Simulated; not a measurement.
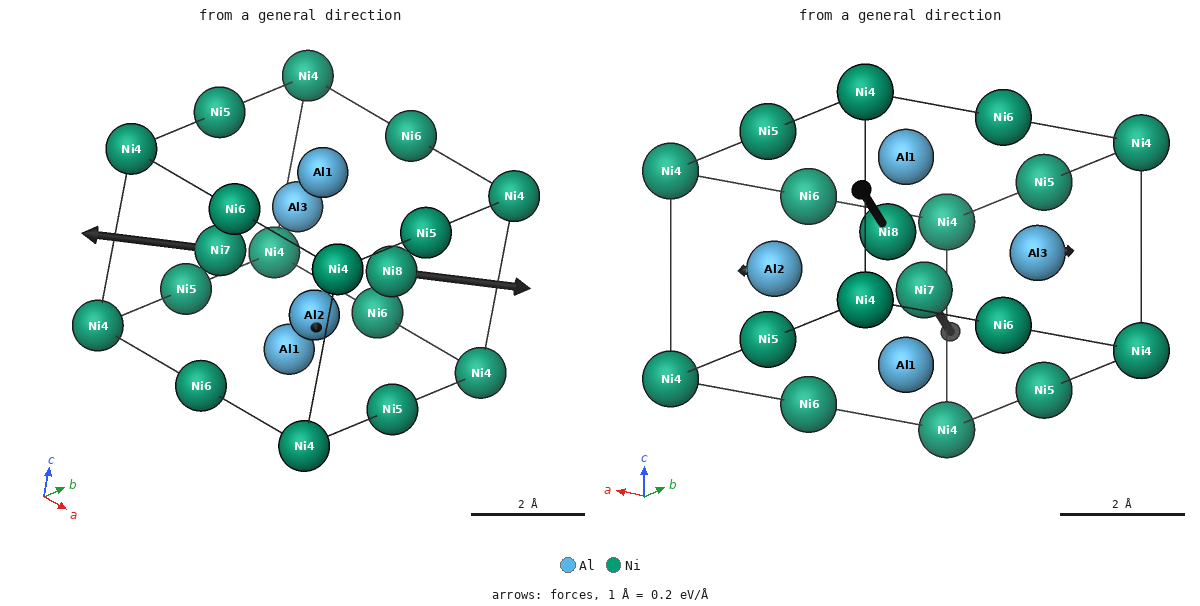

The figure gives a spheres-only picture of the atoms, viewed from two general directions. One simulation cell is framed, with atoms on its boundary repeated. The arrows are the computed forces on the atoms.

System: Al3Ni5. Run with an electronic-structure code, DFT PBEsol, scalar-relativistic, plane waves, PAW and these settings: a kinetic-energy cutoff of 420 eV, k-grid 8×8×10, Gaussian smearing of 0.15 eV, no spin polarisation (a spin-restricted run, not always the ground state).

Q: Are the forces small enough to call this converged?

A: No. The atoms still feel forces of up to about 0.42 eV/Å, far above a usual threshold of 0.01 to 0.03 eV/Å.

Q: Which atom has the biggest force on it?

A: Ni7 and Ni8, about 0.42 eV/Å.

Starting structure: a structure listed in the Materials Project. The cell was then strained or its atoms displaced on purpose. The program was used for an electronic-structure calculation on it.

The PBEsol single point behind this (8 atoms in its input) took 23 s of wall time on 2 threads of Intel Xeon Platinum 8488C (Sapphire Rapids), with a peak memory of 0.78 GiB. The host was shared, so the time is rough. The program was a development build.
